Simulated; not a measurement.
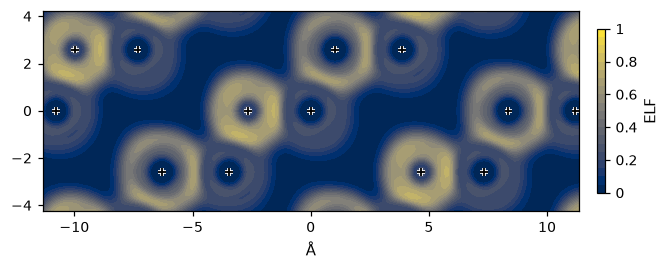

The ELF on a plane through atoms (crosses mark nuclei in the plane).

Theory: DFT r2SCAN, scalar-relativistic, plane waves, PAW.

Candidates:
A. Ta₄C₃, a = 3.12 Å, b = 3.12 Å, c = 30.66 Å, α = 90.00°, β = 90.00°, γ = 120.00°. Space group R3m; a structure from a database of computed crystals, not necessarily the ambient phase.
B. In₂SbAs, a = 4.48 Å, b = 4.48 Å, c = 21.98 Å, α = 90.00°, β = 90.00°, γ = 120.00°. Space group R3m; a structure from a database of computed crystals, not necessarily the ambient phase.
C. WSe₂, a = 3.31 Å, b = 3.31 Å, c = 29.80 Å, α = 90.00°, β = 90.00°, γ = 120.00°. Space group P-6m2; a structure from a database of computed crystals, not necessarily the ambient phase.

**Which candidate gave the map?**

Candidate B: In₂SbAs on the (110) plane of the conventional cell, which holds In, Sb and As. In–As (2.65 Å): the ELF peaks at about 0.75 between the atoms. In–Sb (2.79 Å): the ELF peaks at about 0.65 between the atoms.

Of two of the runs behind this (r2SCAN cell relaxation; inputs of 7 to 9 atoms), the shorter needed 4.1 min of wall time and the longer 13 min, on 2 threads of Intel Xeon at 2.5 GHz (Skylake/Cascade Lake) or virtual AMD Turin (Zen 5). The hosts were shared with other jobs. The program was a development build.
